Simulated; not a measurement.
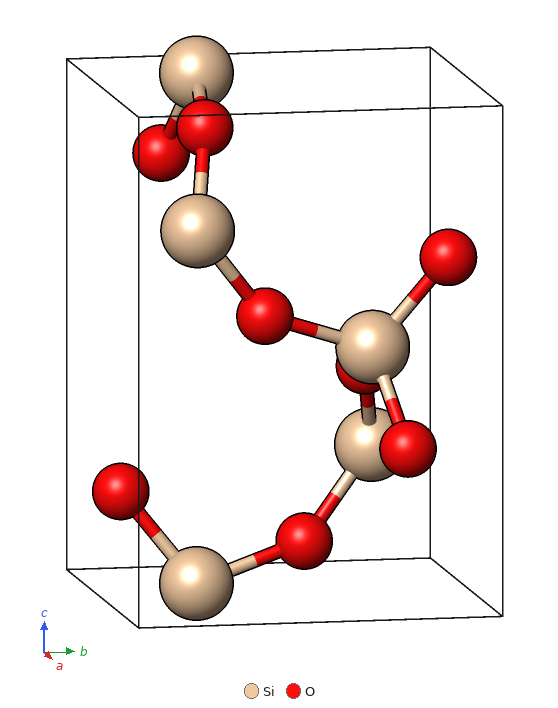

Drawn in the ball-and-stick manner and seen slightly off an axis. The edges of the conventional unit cell are marked. Cell: a = 5.03 Å, b = 5.03 Å, c = 7.01 Å, α = 90.00°, β = 90.00°, γ = 90.00°.

The model was built from a structure as deposited in the Crystallography Open Database, scaled to 103.7 % of the listed volume. The picture shows the end point of a geometry optimisation with DFT, PAW plane waves, PBEsol.

### Caption:

Its composition is SiO$_{2}$. The structure has P4_12_12 (No. 92) symmetry and a primitive tetragonal lattice. Counting shared atoms by their share gives 4 Si, 8 O, or 12 atoms. Each Si atom is coordinated by four O in a tetrahedral arrangement at about 1.6 Å. The neighbours of O are two Si in a bent arrangement at about 1.6 Å. The bonds build a three-dimensional framework.

The calculation used an electronic-structure code, DFT, PAW plane waves, PBEsol, with plane waves to 420 eV, k-point mesh 6×6×4, Fermi-Dirac smearing of 0.1 eV, no spin polarisation.

### What is the band gap, if any?

An insulator at this level, with a gap of 5.57 eV on the k-mesh.

### What are the atomic charges by Bader's partition?

Si +3.29 e; O -1.65 e.

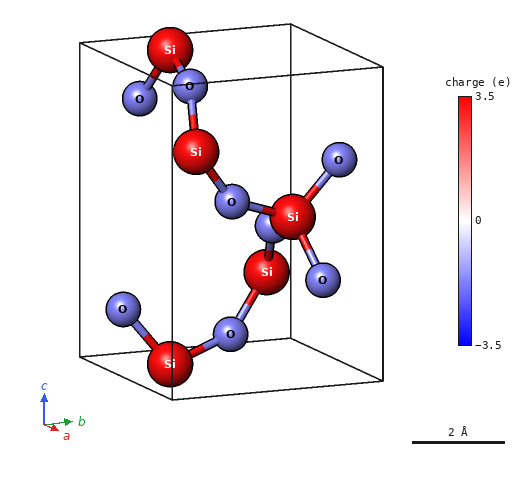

The atoms coloured by those charges. The run's cell of 12 atoms is drawn.

### Has the structure come to rest?

Yes. All forces vanish to within 0.01 eV/Å. The pressure is 0.0 GPa, close to zero.

The run behind this (12 atoms in its input) took 2.1 min of wall time on 2 threads of Arm Neoverse V1, with a peak memory of 0.49 GiB. Command: `dft run input.yaml --threads 2 --pin off --max-ram 2560MiB --backend cpu --events-out ev --progress --plain --runs-dir out`. The host was shared with other jobs. The program was a development build.
